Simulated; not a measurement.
## Single-point calculation, with input and output: In₆H₂N₆O (part 1 of 2)

The run: single-point calculation of In₆H₂N₆O (slab, 30 atoms in the cell). Method and program: DFT PBE+D3(BJ), scalar-relativistic, plane waves, PAW, no spin polarisation.

The structure derives from a Materials Project entry. It belongs to a series of runs on one base structure; here: the whole at its places in the relaxed adsorbed structure. Figures and captions count atoms from 1; the log counts them from 0 in places.

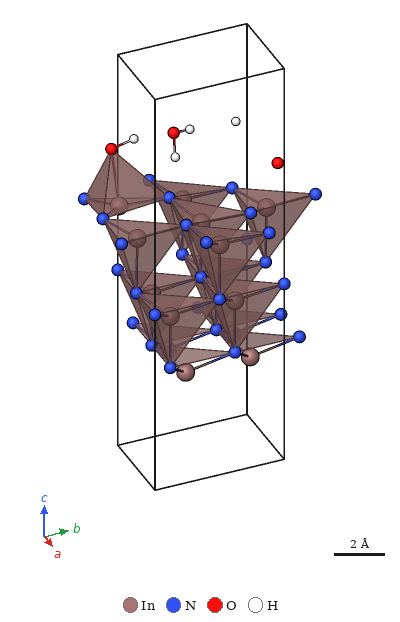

Figure 1. The structure (polyhedral view of the cell of the calculation, with the vacuum cut short, seen slightly off an axis; polyhedra are completed across the faces of the cell).

Input file:
```yaml
crystal:
  lattice:
    - [7.0902748143, 0.0, 0.0]
    - [-3.5451374072, 6.140358109, 0.0]
    - [0.0, 0.0, 24.5128332867]
  atoms:
    - { symbol: In, position: [0.1666666667, 0.8333333333, 0.3263596625] }
    - { symbol: In, position: [0.1666666667, 0.3333333333, 0.3263596625] }
    - { symbol: In, position: [0.6666666667, 0.8333333333, 0.3263596625] }
    - { symbol: In, position: [0.6666666667, 0.3333333333, 0.3263596625] }
    - { symbol: "N", position: [0.3333333333, 0.1666666667, 0.355880858] }
    - { symbol: "N", position: [0.3333333333, 0.6666666667, 0.355880858] }
    - { symbol: "N", position: [0.8333333333, 0.1666666667, 0.355880858] }
    - { symbol: "N", position: [0.8333333333, 0.6666666667, 0.355880858] }
    - { symbol: In, position: [0.3333333333, 0.6666666667, 0.4444444445] }
    - { symbol: In, position: [0.3333333333, 0.1666666667, 0.4444444445] }
    - { symbol: In, position: [0.8333333333, 0.6666666667, 0.4444444445] }
    - { symbol: In, position: [0.8333333333, 0.1666666667, 0.4444444445] }
    - { symbol: "N", position: [0.5001320059, 0.0005867142, 0.4672591516] }
    - { symbol: "N", position: [0.4995735197, 0.4994917998, 0.4681236848] }
    - { symbol: "N", position: [5.00555e-05, 7.90044e-05, 0.4684860351] }
    - { symbol: "N", position: [0.0001958737, 0.4997453282, 0.4686672049] }
    - { symbol: In, position: [0.5011928815, 0.5008089482, 0.5616241034] }
    - { symbol: In, position: [0.5038469787, 0.0059101584, 0.5610368387] }
    - { symbol: In, position: [0.0041554069, 0.5014642763, 0.5625822205] }
    - { symbol: In, position: [0.0067298311, 0.0082121122, 0.5783743197] }
    - { symbol: "N", position: [0.6694275409, 0.8368010093, 0.5734732154] }
    - { symbol: "N", position: [0.6707269094, 0.3378027163, 0.5791694127] }
    - { symbol: "N", position: [0.1727446278, 0.8352103965, 0.5781522793] }
    - { symbol: "N", position: [0.1765510367, 0.3476179836, 0.587699891] }
    - { symbol: O, position: [0.1900161624, 0.3778568318, 0.6982638421] }
    - { symbol: H, position: [0.1999605006, 0.3873406051, 0.6567251031] }
    - { symbol: H, position: [0.3387942404, 0.4602219843, 0.7114268111] }
    - { symbol: O, position: [0.9904162493, 0.9530575124, 0.6776632493] }
    - { symbol: H, position: [1.0722762098, 1.1042083803, 0.6934159519] }
    - { symbol: H, position: [1.0832875924, 0.8895655719, 0.6824166394] }
basis:
  ecutwfc: 420
kpoints:
  mp_grid: { grid: [3, 3, 1] }
hamiltonian:
  xc: pbe
  dispersion: d3bj
scf:
  occupations: { method: gaussian, width: 0.1 }
output:
  forces: true
  eigenvalues: true
  write_density: true
  volumetric_format: npy
efield:
  axis: 3
  dipole_correction: true
  ramp_width: 0.04
```

Machine: 4 threads of Intel Xeon (Granite Rapids), 12 GiB of memory available, shared host.

Run as:
```bash
dft run input.yaml --threads 4 --pin off --max-ram 10240MiB --backend cpu --events-out ev --progress --plain --runs-dir out
```

The program's output:
```
Engine: dft, x86_64-unknown-linux-gnu
Pseudopotentials: kind: paw
Pseudopotential: In, paw, valence charge 13, recommended cutoff 420 eV (normal), In.paw
Pseudopotential: N, paw, valence charge 5, recommended cutoff 420 eV (normal), N.paw
Pseudopotential: O, paw, valence charge 6, recommended cutoff 420 eV (normal), O.paw
Pseudopotential: H, paw, valence charge 1, recommended cutoff 420 eV (normal), H.paw
Functional definition: PBE
  parameter kappa = 0.804
  parameter beta = 0.06672455060314922
  exchange = pbe_x(kappa = kappa, mu = beta*pi^2/3)
  correlation = pbe_c(beta = beta)
Crystal: 30 atoms, lattice volume = 1067.211 Å³
Basis set: ecut = 420 eV, 20859 PW (Γ), exchange–correlation on 96×96×360 points (8 copies of the dense FFT grid, shifted against one another)
Bands: 146, of which v1, the nominal top of the filled ones, is band 116 counted from 1 (115 counted from 0)
Symmetry: 1 space group operations
Space group: P1 (ITA 1), of the structure as read, at distance tolerance 1.0e-4 Å
k-points: 5 of 9 (time reversal used)
Non-local potential: In, projectors of the file, l = 0: 2, l = 1: 2, l = 2: 2, l = 3: 2
Non-local potential: N, projectors of the file, l = 0: 2, l = 1: 2, l = 2: 1
Non-local potential: O, projectors of the file, l = 0: 2, l = 1: 2, l = 2: 1
Non-local potential: H, projectors of the file, l = 0: 2, l = 1: 1
PAW form: soft (Blöchl's): semilocal exchange-correlation on the pseudo side does not see the compensation charge
PAW one-centre angular grid: In, 590 points (default); XC on 64 Gauss nodes
PAW one-centre angular grid: N, 110 points (default); XC on 64 Gauss nodes
PAW one-centre angular grid: O, 110 points (default); XC on 64 Gauss nodes
PAW one-centre angular grid: H, 110 points (default); XC on 64 Gauss nodes
Initial density: superposition of atomic densities (neutral atoms: chi_scale 0, normalization atom), corrected by the library's trained network
Initial wavefunctions: pseudopotential atomic-orbital guess
Functional: x = pbe(κ = 0.804, μ = 0.2195149727645171), c = pbe(β = 0.06672455060314922)
SCF iter   1: F=—  HF=-72973.984300 eV  |F-HF|=—  |Δ(HF+E_count)|=         —  Δρ=9.32e-3  dr2=5.87e0  ethr=1.77e-3  p=-0.358 e·Å  D=-6.06e-2 V/Å  ΔV_dip=1.49 eV  dr2_dipole=2.87e0  V_vac-E_F(+/−)=5.25/3.76 eV  ⟨swp⟩=6.4  Hψ=3127  notcnv=0  defer=59
efield: sawtooth ramp at fractional position 0.9989 (placed from the atoms, in the widest stretch of the axis that holds none; the zero of the levels goes with the place), width 0.0400; the density the first Hamiltonian is built on has a dipole p = -0.358 e·Å; the dipole correction subtracts the counter field D = -6.06e-2 V/Å, which shifts the + side's vacuum level by +1.49 eV against the − side's; the planar-averaged density in the ramp window peaks in size at 8.7e-5 e/Å³
preconditioner: auto → LDOS  [metal: Δε(μ)=0.064 eV  Ē_g=14.145 eV  σ=0.100 eV  W_gap=0.32  n_scr=190 (ndim 8)  ℏωp=17.3 eV  f_vac=0.562  D(μ)=6.17/eV (n_scr^D=6)  β→1.0]
SCF iter   2: F=—  HF=-72974.526042 eV  |F-HF|=—  |Δ(HF+E_count)|=   5.42e-1  Δρ=2.60e-2  dr2=4.52e1  ethr=1.77e-3  p=-0.714 e·Å  D=-1.21e-1 V/Å  ΔV_dip=2.97 eV  dr2_dipole=1.90e1  V_vac-E_F(+/−)=5.92/2.95 eV  ⟨swp⟩=2.8  Hψ=885  notcnv=0  defer=102  recentre
SCF iter   3: F=—  HF=-72973.829807 eV  |F-HF|=—  |Δ(HF+E_count)|=   6.96e-1  Δρ=5.34e-3  dr2=1.98e0  ethr=1.77e-3  p=-0.460 e·Å  D=-7.79e-2 V/Å  ΔV_dip=1.91 eV  dr2_dipole=9.53e-1  V_vac-E_F(+/−)=5.48/3.56 eV  ⟨swp⟩=2.0  Hψ=877  notcnv=0  defer=81
SCF iter   4: F=—  HF=-72973.781873 eV  |F-HF|=—  |Δ(HF+E_count)|=   4.79e-2  Δρ=1.15e-3  dr2=2.35e-2  ethr=8.52e-4  p=-0.559 e·Å  D=-9.47e-2 V/Å  ΔV_dip=2.32 eV  dr2_dipole=1.35e-4  V_vac-E_F(+/−)=5.70/3.38 eV  ⟨swp⟩=1.0  Hψ=840  notcnv=0  defer=95
SCF iter   5: F=—  HF=-72973.778518 eV  |F-HF|=—  |Δ(HF+E_count)|=   3.36e-3  Δρ=9.15e-4  dr2=3.64e-2  ethr=1.01e-5  p=-0.578 e·Å  D=-9.80e-2 V/Å  ΔV_dip=2.40 eV  dr2_dipole=1.02e-2  V_vac-E_F(+/−)=5.74/3.34 eV  ⟨swp⟩=2.0  Hψ=881  notcnv=0  defer=95
SCF iter   6: F=—  HF=-72973.778120 eV  |F-HF|=—  |Δ(HF+E_count)|=   3.98e-4  Δρ=4.05e-4  dr2=2.36e-3  ethr=1.01e-5  p=-0.578 e·Å  D=-9.81e-2 V/Å  ΔV_dip=2.40 eV  dr2_dipole=7.98e-5  V_vac-E_F(+/−)=5.74/3.33 eV  ⟨swp⟩=2.0  Hψ=864  notcnv=0  defer=95
SCF iter   7: F=—  HF=-72973.778674 eV  |F-HF|=—  |Δ(HF+E_count)|=   5.54e-4  Δρ=2.80e-4  dr2=2.41e-3  ethr=1.02e-6  p=-0.581 e·Å  D=-9.85e-2 V/Å  ΔV_dip=2.42 eV  dr2_dipole=7.45e-4  V_vac-E_F(+/−)=5.74/3.33 eV  ⟨swp⟩=2.0  Hψ=1200  notcnv=0  defer=95
SCF iter   8: F=—  HF=-72973.779020 eV  |F-HF|=—  |Δ(HF+E_count)|=   3.46e-4  Δρ=1.29e-4  dr2=2.63e-4  ethr=1.02e-6  p=-0.582 e·Å  D=-9.87e-2 V/Å  ΔV_dip=2.42 eV  dr2_dipole=2.38e-5  V_vac-E_F(+/−)=5.74/3.32 eV  ⟨swp⟩=1.0  Hψ=619  notcnv=0  defer=95
SCF iter   9: F=—  HF=-72973.779097 eV  |F-HF|=—  |Δ(HF+E_count)|=   7.72e-5  Δρ=7.22e-5  dr2=2.00e-4  ethr=1.13e-7  p=-0.583 e·Å  D=-9.89e-2 V/Å  ΔV_dip=2.42 eV  dr2_dipole=5.84e-5  V_vac-E_F(+/−)=5.74/3.32 eV  ⟨swp⟩=2.0  Hψ=828  notcnv=0  defer=95
SCF iter  10: F=—  HF=-72973.779122 eV  |F-HF|=—  |Δ(HF+E_count)|=   2.46e-5  Δρ=5.11e-5  dr2=1.28e-4  ethr=8.63e-8  p=-0.583 e·Å  D=-9.89e-2 V/Å  ΔV_dip=2.42 eV  dr2_dipole=4.15e-5  V_vac-E_F(+/−)=5.74/3.32 eV  ⟨swp⟩=1.2  Hψ=620  notcnv=0  defer=95
SCF iter  11: F=—  HF=-72973.779134 eV  |F-HF|=—  |Δ(HF+E_count)|=   1.26e-5  Δρ=1.41e-5  dr2=2.99e-6  ethr=5.50e-8  p=-0.583 e·Å  D=-9.89e-2 V/Å  ΔV_dip=2.42 eV  dr2_dipole=1.90e-7  V_vac-E_F(+/−)=5.74/3.32 eV  ⟨swp⟩=1.2  Hψ=620  notcnv=0  defer=95
SCF iter  12: F=—  HF=-72973.779738 eV  |F-HF|=—  |Δ(HF+E_count)|=   6.03e-4  Δρ=6.68e-6  dr2=6.75e-7  ethr=1.29e-9  p=-0.583 e·Å  D=-9.89e-2 V/Å  ΔV_dip=2.42 eV  dr2_dipole=2.09e-10  V_vac-E_F(+/−)=5.74/3.32 eV  ⟨swp⟩=3.0  Hψ=1284  notcnv=0  defer=98
SCF iter  13: F=—  HF=-72973.779739 eV  |F-HF|=—  |Δ(HF+E_count)|=   1.07e-6  Δρ=3.17e-6  dr2=2.66e-7  ethr=2.91e-10  p=-0.583 e·Å  D=-9.89e-2 V/Å  ΔV_dip=2.42 eV  dr2_dipole=4.43e-8  V_vac-E_F(+/−)=5.74/3.32 eV  ⟨swp⟩=2.0  Hψ=1205  notcnv=0  defer=98
SCF iter  14: F=-72973.779739 eV  HF=-72973.779739 eV  |F-HF|=2.03e-7  |Δ(HF+E_count)|=   6.03e-7  Δρ=1.21e-6  dr2=4.36e-8  ethr=4.31e-11  p=-0.583 e·Å  D=-9.89e-2 V/Å  ΔV_dip=2.42 eV  dr2_dipole=6.27e-9  V_vac-E_F(+/−)=5.74/3.32 eV  ⟨swp⟩=17.2  Hψ=4032  notcnv=0
SCF 1 converged in 14 iterations: F = -72973.779739 eV  dr2 = 4.36e-8
  greatest PAW one-centre occupation: 0.985 electrons in one spin orbital (limit 2), on the In atom at site 19 (counted from 0), in its partial waves of l = 2
```

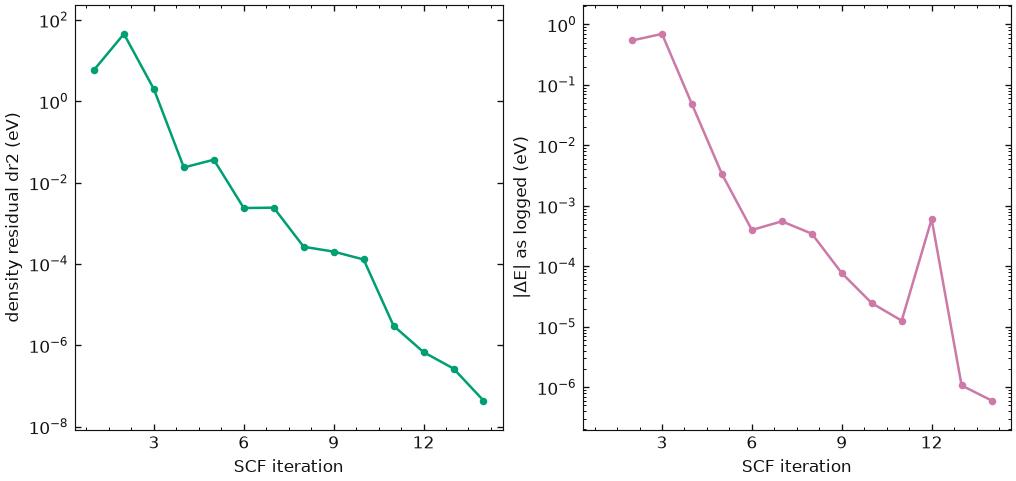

Figure 2. Convergence of the self-consistent field: density residual dr2 and size of the energy change against the SCF iteration. The residual comes down, with one marked jump up, by a factor of about 8, at step 2.

```
SCF converged after 14 iterations
Free energy (F): -72973.779739 eV
Harris-Foulkes:  -72973.779739 eV  (|F-HF|=2.03e-7)
Internal energy: -72973.684774 eV  (E = F + TS)
E sigma→0 (E₀):  -72973.732257 eV
Entropy (-TS):   -0.094965 eV (-3.165 meV/atom)
Fermi energy:    0.624669 eV
Dipole field:    D = -0.098935 V/Å  (p = -0.583497 e·Å, saw-weighted, corrected)
Work function:   Φ+ = 5.7426 eV   Φ− = 3.3174 eV
Levels:          The Fermi level and band energies are counted from a zero that moves with the ramp; work functions are not
--- Per-component energies (eV) ---
  E_band       = -2167.974509
  E_kinetic    = 4870.450674
  E_local      = -190543.901655  (includes V_loc(G=0)·N_el)
  E_nonlocal   = 5082.433550
  E_hartree    = 92376.220358
  E_xc         = -3469.421033
  E_vxc        = -2319.558591  (∫ρ·V_xc dr)
  E_paw        = -51729.095575  (= ΣΔE_a)
  E_vpaw       = -3981.231792  (= ΣTr[D̂ρ^β])
  E_aug_tail   = 0.001670  (compensation charges beyond the density's cutoff)
  E_efield     = 0.028864  (sawtooth field / dipole correction)
  E_vefield    = -28.564400  (∫n·V_field dr)
  E_ewald      = 70444.441286
  E_disp       = -4.842913  (pairwise vdW)
  E_smearing   = -0.094965  (= −TS)
  E_closure    = -0.000000  (closes the sum)
  Σ components = -72973.779739   (vs F -72973.779739, Δ=0.00e0)
--- Forces (eV/Å), atoms counted from 1 ---
  atom   1  In     0.00818404     0.00819189     0.42197401
  atom   2  In     0.00547631    -0.00081659     0.43556973
  atom   3  In    -0.00704333     0.00244853     0.40550707
  atom   4  In    -0.00492902    -0.00766335     0.40366235
  atom   5  N     -0.01160682    -0.00050336    -1.37304170
  atom   6  N     -0.00541820    -0.00736991    -1.28376724
  atom   7  N      0.00359638     0.01175692    -1.36363907
  atom   8  N      0.00710901    -0.01478831    -1.33495844
  atom   9  In    -0.01681339    -0.00322705     0.77706879
  atom  10  In    -0.30769127    -0.15722196     0.91372376
  atom  11  In     0.03305711     0.29602840     1.04691153
  atom  12  In     0.30147079    -0.12192451     0.95973676
  atom  13  N     -0.00082128     0.00189717     0.00489750
  atom  14  N      0.00381855    -0.00185511    -0.00052837
  atom  15  N      0.00095041     0.00207521    -0.00547091
  atom  16  N     -0.00252381     0.00082182     0.00238411
  atom  17  In    -0.00423611     0.00170158    -0.01041528
  atom  18  In     0.00207335    -0.00676214    -0.00095046
  atom  19  In     0.01293129    -0.00061945     0.00150673
  atom  20  In     0.00248011     0.00162920     0.01812193
  atom  21  N     -0.01392942     0.00436453    -0.00590510
  atom  22  N      0.00067562    -0.01105198    -0.00173882
  atom  23  N      0.00826016     0.00152776    -0.00424995
  atom  24  N     -0.00691764    -0.00625761     0.01310835
  atom  25  O      0.02581876     0.01705823     0.02834296
  atom  26  H     -0.01513713     0.00443123    -0.02501958
  atom  27  H     -0.01607485    -0.01106975    -0.01064173
  atom  28  O     -0.00149239     0.02262565    -0.01598730
  atom  29  H      0.00657107    -0.03463096     0.00197758
  atom  30  H     -0.00784152     0.00918410     0.00191272
  max |Σ_I F_I| component: 9.19e-5 eV/Å
--- Band table (eV; the first three rows and the last of 5) ---
```

Cost: the PBE+D3(BJ) single point behind this (30 atoms in its input) needed 26 s (wall time) on 4 threads of Intel Xeon 6975P-C (Granite Rapids). The machine was shared, and the program was a development build.
